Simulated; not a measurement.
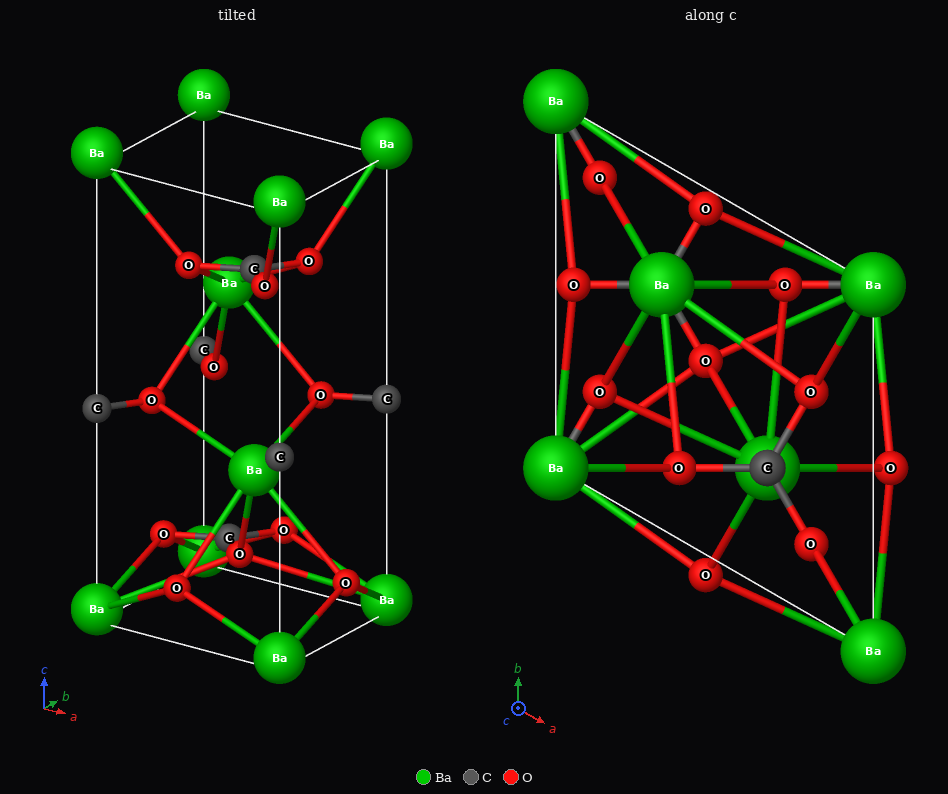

Crystal structure, ball-and-stick style, seen slightly off an axis and along the c axis. One conventional unit cell is framed, with atoms on its boundary repeated. Cell: a = 5.645 Å, b = 5.645 Å, c = 9.000 Å, α = 90.00°, β = 90.00°, γ = 120.00°.

The solid is BaCO$_{3}$. Its lattice is rhombohedral (trigonal R), its space group R3m (No. 160). With Z = 3, the cell contains 3 Ba, 3 C, 9 O. Ba is surrounded by nine O at about 2.8 to 3.0 Å. C is coordinated by three O in a trigonal planar arrangement at about 1.4 Å. Around each O lie three Ba and one C (about 2.8 to 3.0 Å to Ba, 1.4 Å to C). With all bonds counted the structure is a three-dimensional framework. Leaving out the bonds to Ba, what remains is separate CO3 groups.

Origin of the cell: a structure listed in the Materials Project. The cell was then strained or its atoms displaced on purpose. It was run through an electronic-structure code as a DFT input.

At this level of theory the cell isn't at rest (stretched, at -13 GPa and force components up to 3.0 eV/Å), so its distances can differ from those at equilibrium, the more so the softer the solid.

Timing: the PBEsol single point behind this (5 atoms in its input) took 6.8 s of wall time on one thread (processor not recorded). Command: `dft run input.yaml --threads 1 --pin off --max-ram 1228MiB --backend cpu --events-out ev --progress --plain --runs-dir out`. The program was a development build.
